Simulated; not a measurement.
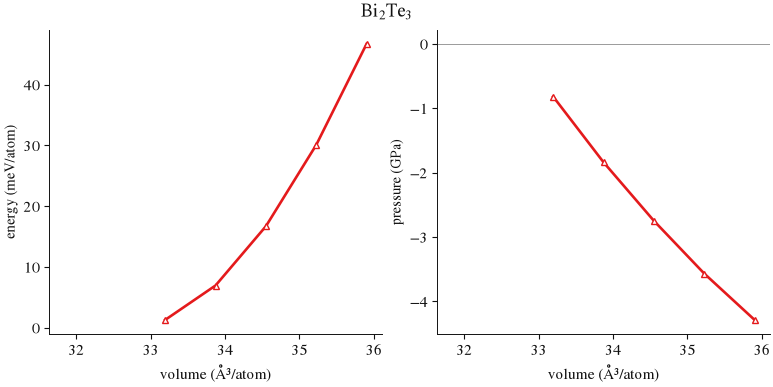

The picture above shows the energy and pressure against volume for Bi₂Te₃, space group R-3m (No. 166).

Cell as given: a = 10.476 Å, b = 10.476 Å, c = 10.476 Å, α = 24.17°, β = 24.17°, γ = 24.17°; 5 atoms.

Calculation: plane-wave DFT, no spin polarisation; energies at scaled volumes of the given cell, shape and fractions fixed, counted from the fit's minimum, third-order Birch-Murnaghan fit. Level: PBEsol with D4.

k mesh 7×7×7; occupations Fermi–Dirac; smearing width 0.05 eV; potentials built-in PAW; wave cutoff 420 eV; density cutoff 1680 eV.

The points at volume 31.84 Å³/atom and 32.52 Å³/atom are left out of the plot. What values does the calculation give there?

```
volume (Å³/atom)  energy (meV/atom)  pressure (GPa)
           31.84               4.26            1.62
           32.52               0.19            0.33
```

Limits of the calculation: spin-orbit coupling left out, heavy elements; the atomic fractions, and in a volume scan the shape, are frozen while scaling, which makes layered, chain and framework solids too stiff.

The PBEsol+D4 equation of state behind this (5 atoms in its input) needed 3.3 min of wall time on 2 threads of Intel Xeon at 2.5 GHz (Skylake/Cascade Lake). The host was shared with other jobs. The program was a development build.
